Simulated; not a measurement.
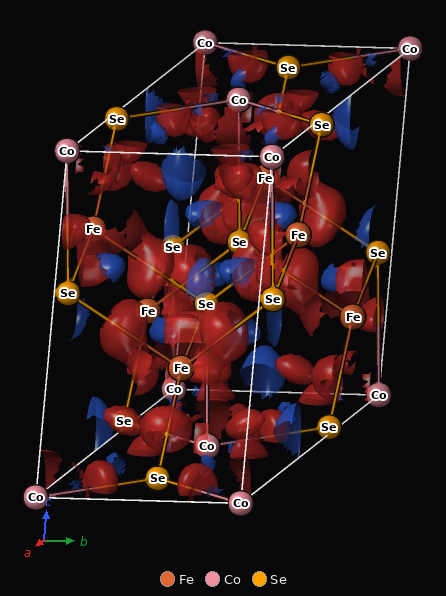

The picture shows: Fe2CoSe4. Deformation density (self-consistent density less superposed neutral spherical atoms): red surfaces at +0.04 and blue ones at −0.04 e/Å³, in the conventional cell seen slightly off an axis (the regions close to the nuclei are left out). Cores are masked to 0.9 Å (Fe), 0.8 Å (Co) and 0.8 Å (Se).

Space group C2/m; spin-polarised. Net moment 3.9 μB in the 7-atom cell of the calculation; not all magnetic orders were tried. The cell comes from a database of computed structures, not from a measurement.

These are results of DFT PBE, scalar-relativistic, plane waves, PAW, not measurements.

In a PAW calculation such maps are meaningful between the atoms, not at the nuclei.

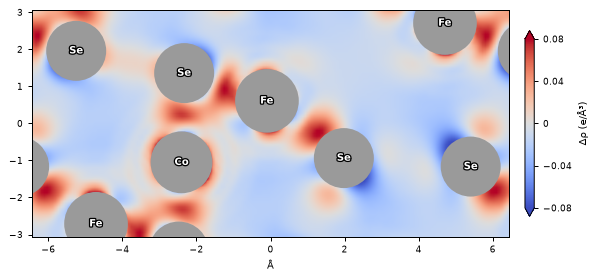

The same field as a map on the (010) plane of the conventional cell, with grey discs over the atomic cores.

> Describe the bonding charge.

Fe–Se (2.36 Å): Δρ is +0.08 e/Å³ at the midpoint. Co–Se (2.41 Å): Δρ is +0.07 e/Å³ at the midpoint. Co–Fe (2.84 Å): Δρ is about zero at the midpoint. Se–Se (2.98 Å): Δρ is +0.009 e/Å³ at the midpoint. Over the whole cell, outside the masked cores, the largest gain, 0.09 e/Å³, lies 1.1 Å from a selenium nucleus and 1.3 Å from an iron one, and the largest loss lies at the edge of the masked core of Se. The rearranged charge, half the integral of |Δρ|, is about 0.18 e an atom. Bader charges: Fe +0.66, Co +0.41 and Se −0.43 e.

> Metal or insulator at this level?

It is metallic at this level of theory.

The run behind this (7 atoms in its input) needed 4.9 min of wall time on 2 threads of Arm Neoverse N1, with a peak memory of 1.4 GiB. Launch command: `dft run input.yaml --threads 2 --pin off --max-ram 4096MiB --backend cpu --events-out ev --progress --plain --runs-dir out`. The host was shared, and the program was a development build.
